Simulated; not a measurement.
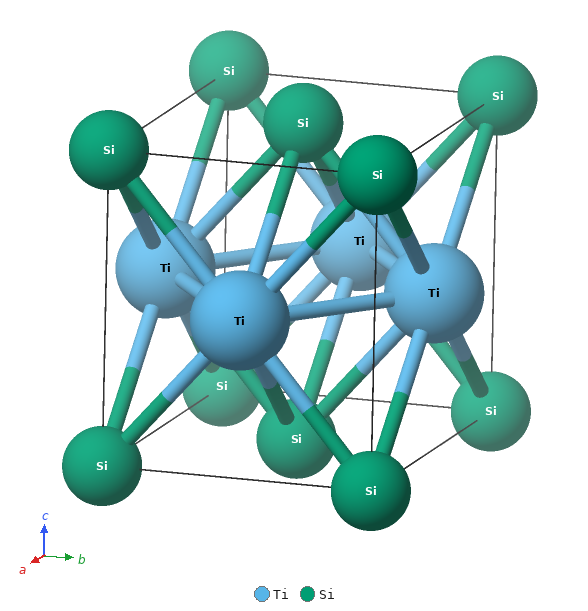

Structure drawing (ball-and-stick), viewed slightly off an axis. Atoms at the boundary of the conventional unit cell (the box) are drawn once for each face, edge or corner they touch.

- The material is TiSi.
- Symmetry: C2/m (No. 12), base-centred monoclinic lattice.
- The cell has 4 atoms, namely 2 Ti, 2 Si.
- Ti is coordinated by eight Si and four Ti. Si is linked to eight Ti in a distorted cubic arrangement.
- The bonds build a three-dimensional framework.

Provenance: a structure listed in the Materials Project. The cell was then strained or its atoms displaced on purpose. It was the input of a calculation with the program.

At this level of theory the cell isn't at rest (stretched, at -11 GPa), so its distances can differ from those at equilibrium, the more so the softer the solid.

Cost: the PBE single point behind this (2 atoms in its input) took 58 s on one thread (processor not recorded). Command: `dft run input.yaml --threads 1 --pin off --max-ram 1331MiB --backend cpu --events-out ev --progress --plain --runs-dir out`. The program was a development build.
